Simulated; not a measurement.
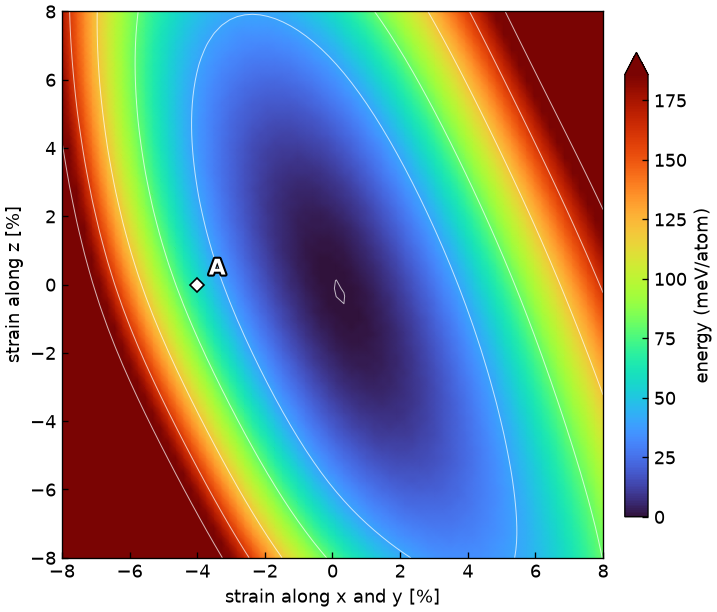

Ni (Fm-3m, No. 225; 1 atom in the cell). 
- The cell is strained homogeneously, by one strain along x and y and another along z, with fractional coordinates fixed (x, y and z along the cube axes).
- Coordinates scanned: (1) strain along x and y; (2) strain along z.
- Grid: 5 × 5 points.
- Points are written as (first, second).
- Energies are in meV/atom, from the lowest grid point.
- Method: DFT PBEsol, scalar-relativistic, plane waves, PAW. Settings: cutoff 420 eV, k-mesh 30×30×30, gaussian smearing 0.15 eV, spin-polarised.

The picture shows a smooth colour map with a few white contour lines, one colour for all values above the top of the scale, the point A. Between grid points the surface is interpolated.

**Which way does the force act at A, and how strong is it?**

A, at (−4 %, 0 %), is not a stationary point. The computed force is 32 meV/atom for each 1 % towards larger values of strain along x and y and 11 meV/atom for each 1 % towards larger values of strain along z.
